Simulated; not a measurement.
Input of the run:

```yaml
crystal:
  lattice:
    - [3.908337, 0.0, 0.0]
    - [0.0, 3.908337, 0.0]
    - [0.0, 0.0, 3.908337]
  atoms:
    - { symbol: Cl, position: [0.0, 0.0, 0.0] }
    - { symbol: O, position: [0.5, 0.5, 0.5] }
    - { symbol: Li, position: [0.5, 0.5, 0.0] }
    - { symbol: Li, position: [0.5, 0.0, 0.5] }
    - { symbol: Li, position: [0.0, 0.5, 0.5] }
hamiltonian:
  xc: pbesol
  pseudopotentials: { kind: paw }
kpoints:
  mp_grid: { grid: [7, 7, 7] }
  band_path:
    path:
      - [[0.0, 0.0, 0.0], [0.0, 0.5, 0.0], [0.5, 0.5, 0.0], [0.0, 0.0, 0.0], [0.5, 0.5, 0.5], [0.0, 0.5, 0.0]]
      - [[0.5, 0.5, 0.0], [0.5, 0.5, 0.5]]
    npoints: 14
scf:
  occupations: { method: fermi_dirac, width: 0.05 }
  n_extra_bands: 12
output:
  forces: true
  stress: true
  eigenvalues: true
  fatbands: false
```

System: cubic antiperovskite-type Li₃OCl, space group Pm-3m, 5 atoms in the cell.

Method: PBEsol, built-in PAW, no spin polarisation, no spin-orbit coupling, 7×7×7 k mesh, 420 eV cutoff, Fermi-Dirac smearing of 0.05 eV.

What does the calculation give for the electronic structure? The path is Γ–X–M–Γ–R–X|M–R.

An insulator. The gap along this path is 4.60 eV and indirect, from the valence-band top at M to the conduction-band bottom at Γ; the smallest direct gap is 4.71 eV, at M. Two bands meet at the valence-band top at M: it is doubly degenerate (spin aside). The top valence band spans 1.0 eV and the lowest conduction band 4.0 eV. The direct gaps are 7.33 eV at X, 4.71 eV at M and 5.11 eV at Γ.

The PAW data sets were made with another functional. LDA, GGA and most meta-GGA functionals understate gaps. The cell comes from a database of computed structures, and whether it is the stable form of this composition wasn't checked.

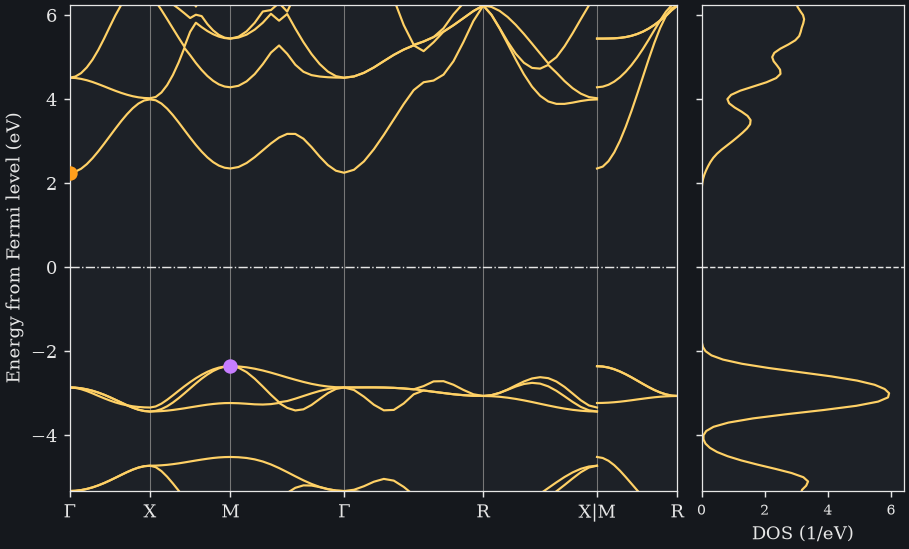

Band structure and density of states. Energies are counted from the Fermi level. The DOS curve is built from the levels of the k mesh with Gaussians 0.55 eV wide, which also blur the band edges; ripples of that width can come from the mesh.

Timing: the PBEsol band structure behind this (5 atoms in its input) took 4.2 s of wall time on 2 threads of Arm Neoverse N1, with a peak memory of 0.3 GiB. Command: `dft run input.yaml --threads 2 --pin off --max-ram 5632MiB --backend cpu --events-out ev --progress --plain --runs-dir out`. The host was shared, and the program was a development build.
